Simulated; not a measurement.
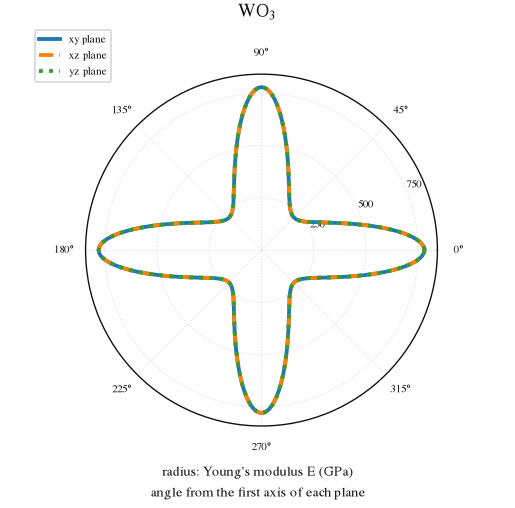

Plotted: Young's modulus as a function of direction in the xy, xz and yz planes for WO₃, space group Pm-3m (No. 221).

Starting cell:
```yaml
crystal:
  lattice:
    - [3.74222, 0.00000, 0.00000]
    - [0.00000, 3.74222, 0.00000]
    - [0.00000, 0.00000, 3.74222]
  atoms:
    - { symbol: W, position: [0.00000, 0.00000, 0.00000] }
    - { symbol: O, position: [0.00000, 0.00000, 0.50000] }
    - { symbol: O, position: [0.00000, 0.50000, 0.00000] }
    - { symbol: O, position: [0.50000, 0.00000, 0.00000] }
```

Calculation: elastic stress-strain coefficients at zero temperature from small strains of the given cell, Voigt order xx yy zz yz xz xy, Cartesian axes of the cell vectors; plane waves with PAW datasets, Γ-centred k mesh. Level: PBE, no spin polarisation.

wave cutoff 420 eV; k mesh 8×8×8; occupations fixed; ions relaxed; strain amplitude 0.002.

This calculation gives: bulk modulus 310.8 GPa, shear modulus 138.0 GPa, least Young's modulus over all directions 177.3 GPa and largest 779.3 GPa.

Now the cell is expanded by 3.9 % in volume, to 13.61 Å³/atom. What happens?

The bulk modulus falls from 310.8 to 263.9 GPa (−15 %), the shear modulus falls from 138.0 to 131.8 GPa (−4.5 %), the least Young's modulus over all directions rises from 177.3 to 185.6 GPa (+4.7 %) and the largest falls from 779.3 to 674.3 GPa (−13 %). The shift of the bulk modulus amounts to a pressure derivative K′ = −d ln K/d ln V of 4.27.

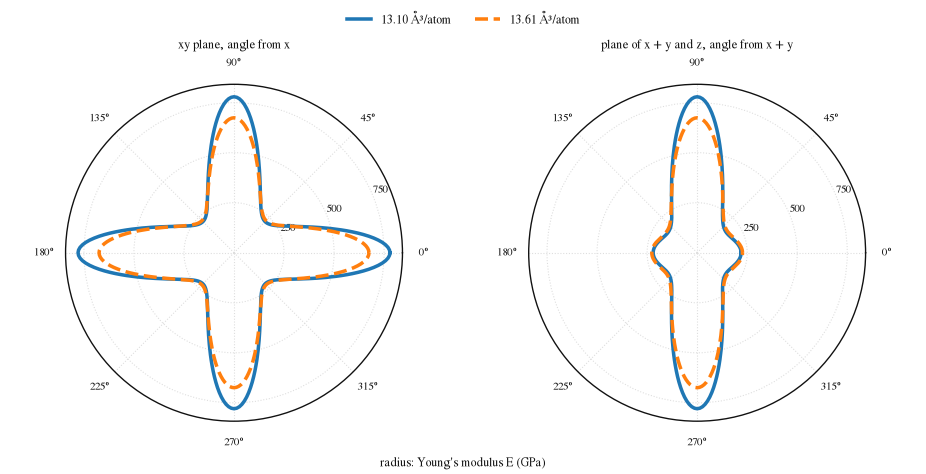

The two results together.

For 13.10 Å³/atom, limits of the calculation: cell is a saddle point at the zone centre; gap may have closed between mesh points.

For 13.61 Å³/atom, limits of the calculation: a crossing between the sampled k points may be missed; cell is a saddle point at the zone centre; gap may have closed between mesh points.

Of two timed runs behind this (PBE elastic-constant; inputs of 4 atoms), the shorter took 23 s of wall time and the longer 24 s, on one thread of Intel Xeon Platinum 8259CL (Skylake/Cascade Lake). Launch command: `dft run input.yaml --threads 1 --pin off --max-ram 3072MiB --backend cpu --events-out ev --progress --plain --runs-dir out`. The hosts were shared, and the program was a development build.
